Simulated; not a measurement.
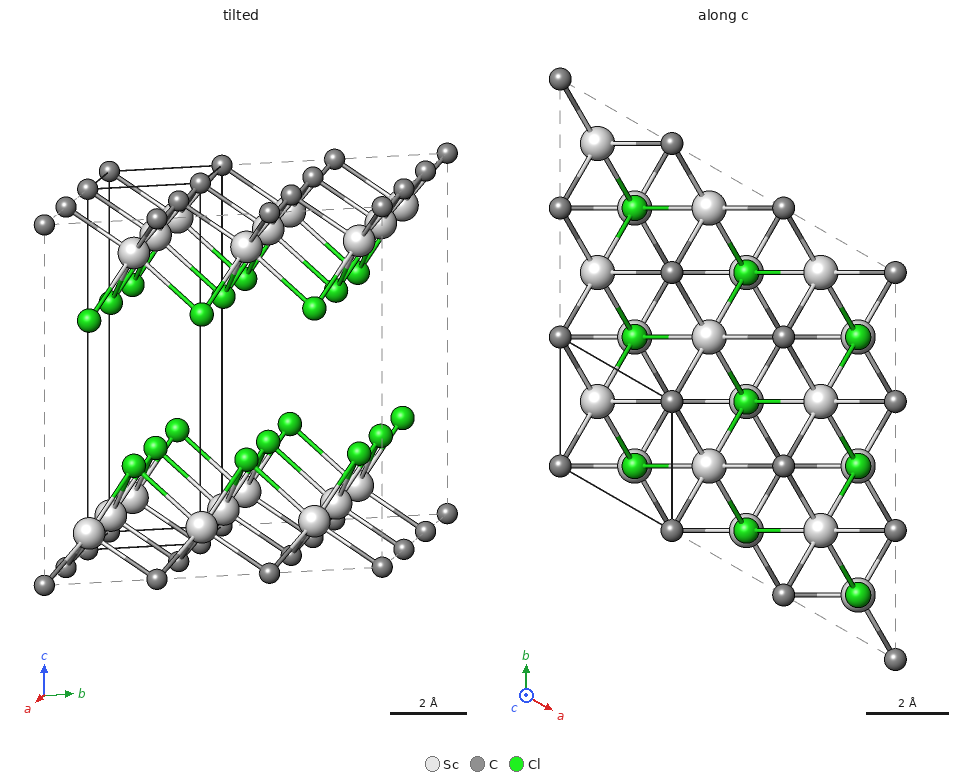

Ball-and-stick model, viewed slightly off an axis and along the c axis. The drawing covers 3×3×1 cells, and the solid lines enclose one conventional unit cell.

Sc₂CCl₂, space group P-3m1 (No. 164), a = 3.17 Å, b = 3.17 Å, c = 9.67 Å, α = 90.00°, β = 90.00°, γ = 120.00°.

Setup: DFT PBEsol, scalar-relativistic, plane waves, PAW; an energy cutoff of 420 eV, a 9×9×4 mesh of k-points, Gaussian smearing of 0.05 eV, no spin polarisation.

> How large a gap does the method give, if there is one?

A semiconductor at this level, with a gap of 0.42 eV on the k-mesh (the true edges may lie between mesh points, so the gap can be somewhat smaller).

> How far is the cell from zero pressure?

The computed pressure is 21.9 GPa (compressed: it would expand). The stress isn't hydrostatic: its largest component is 24.0 GPa in size.

The starting point was a structure listed in the Materials Project. The cell was then strained or its atoms displaced on purpose. A calculation with the program used it as input.

At this level of theory the cell isn't at rest (compressed, at 22 GPa and forces up to 1.5 eV/Å), so its distances can differ from those at equilibrium, the more so the softer the solid.

Timing: the PBEsol single point behind this (5 atoms in its input) needed 7.9 s of wall time on one thread (processor not recorded). The command was `dft run input.yaml --threads 1 --pin off --max-ram 1228MiB --backend cpu --events-out ev --progress --plain --runs-dir out`. The program was a development build.
